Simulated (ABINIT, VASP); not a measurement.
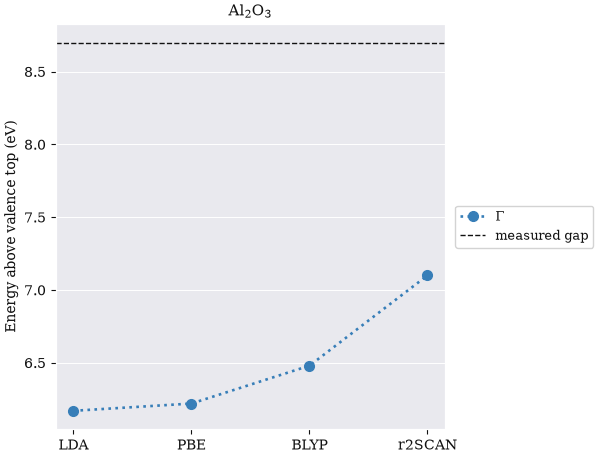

Lowest conduction level at Γ, counted from the valence-band top at Γ, by several methods on one cell of corundum-type Al₂O₃, space group R-3c (No. 167), 10 atoms in the primitive cell; a = 4.760 Å, c = 12.996 Å (hexagonal axes). All runs are without spin-orbit coupling and carry no moments. The cell is at 7 GPa in PBE. The dashed line is the measured gap, 8.70 eV (doi:10.1038/s41467-018-03885-7).

**How far does each method lie from the measured gap?**

The misses are −2.53 eV for LDA, −2.48 eV for PBE, −2.22 eV for BLYP and −1.60 eV for r2SCAN. r2SCAN is closest on these settings. The measured value also holds zero-point and thermal shifts, which these runs lack.

**How do the methods rank at Γ?**

From low to high: LDA 6.17, PBE 6.22, BLYP 6.48, r2SCAN 7.10 eV. Too close to rank are LDA against PBE (different potentials, meshes and cutoffs).

```
method  program  Γ (eV)
   LDA     VASP    6.17
   PBE     VASP    6.22
  BLYP     VASP    6.48
r2SCAN   ABINIT    7.10
```

Settings. LDA: VASP PAW LDA potentials, release 64 (Al, O), 8×8×8 k mesh, 800 eV cutoff, Gaussian smearing of 0.01 eV (VASP). PBE: VASP PAW PBE potentials, release 64 (Al, O), 7×7×7 k mesh, 520 eV cutoff, Gaussian smearing of 0.013 eV (VASP). BLYP: VASP PAW PBE potentials, release 64 (Al, O), 7×7×7 k mesh, 520 eV cutoff, Fermi-Dirac smearing of 0.05 eV (VASP 6.6.1). r2SCAN: JTH PAW PBE v2.0, 4×4×4 k mesh, 762 eV cutoff, Fermi-Dirac smearing of 0.05 eV (ABINIT 10.8.3 (patched build)).

These are four of the 8 methods that were run on this cell. The runs come from different programs and meshes, which adds differences of its own. LDA, GGA and most meta-GGA functionals understate gaps. BLYP and r2SCAN: the PAW data sets were made with another functional.

Wall times: r2SCAN band structure in ABINIT, 5.2 min on one thread. Between them, the runs used one thread of Intel Xeon 6975P-C (Granite Rapids) or Intel Xeon Platinum 8488C (Sapphire Rapids). The times give a sense of scale, and aren't a controlled comparison. The hosts were shared with other jobs, which can slow a run.
